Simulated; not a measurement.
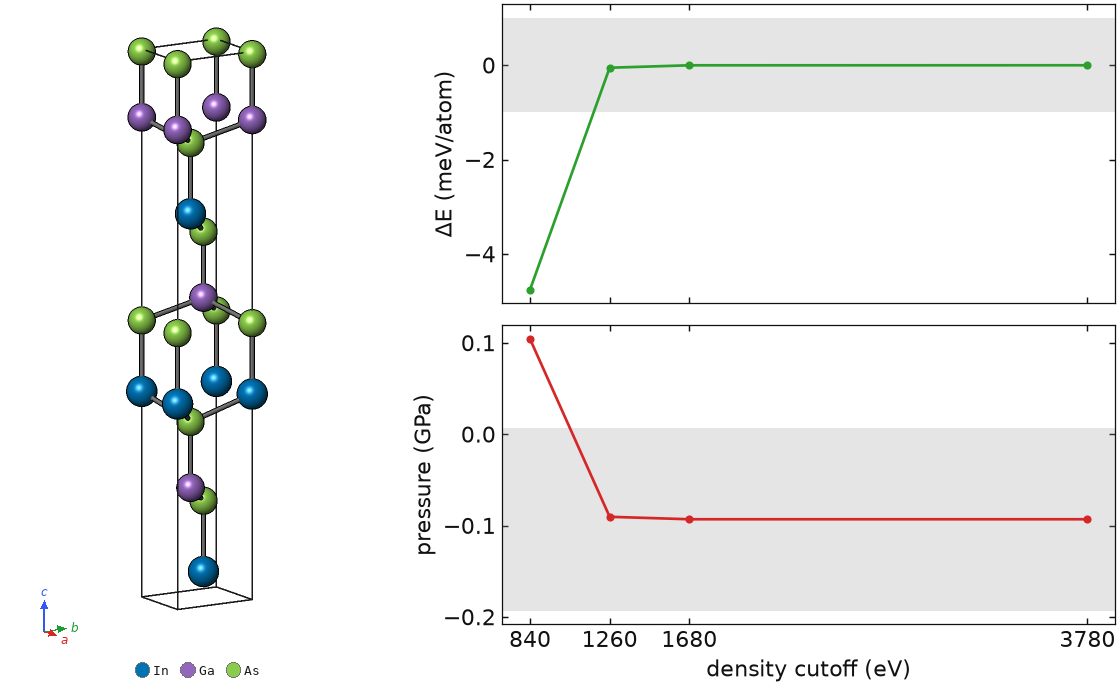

Beside the plot: the structure in its conventional cell.

One cell, run at 4 values of the density cutoff.
- system: InGaAs2 (R3m, 4 atoms in the cell)
- method: DFT PBE, scalar-relativistic, plane waves, PAW; cutoff 420 eV, 12×12×12 k-mesh, Gaussian smearing of 0.1 eV
ΔE is the free energy less its value at the largest setting, 3780 eV.
Dashed lines or grey bands mark the tolerance: 1 meV/atom and 0.1 GPa.

What is enough for the free energy to 1 meV/atom?

The free energy is within 1 meV/atom of the largest setting's value from 1260 eV on. It is off by −4.8 meV/atom at 840 eV.

And the pressure, to 0.1 GPa?

The pressure is within 0.1 GPa of the largest setting's value from 1260 eV on. It is 0.10 GPa at 840 eV and −0.09 GPa at 3780 eV.

Cost: 4 timed runs behind this (PBE single point; inputs of 4 atoms) took 65 to 82 s of wall time each, on one thread of Arm Neoverse V1. The hosts were shared, so the times are rough. The program was a development build.
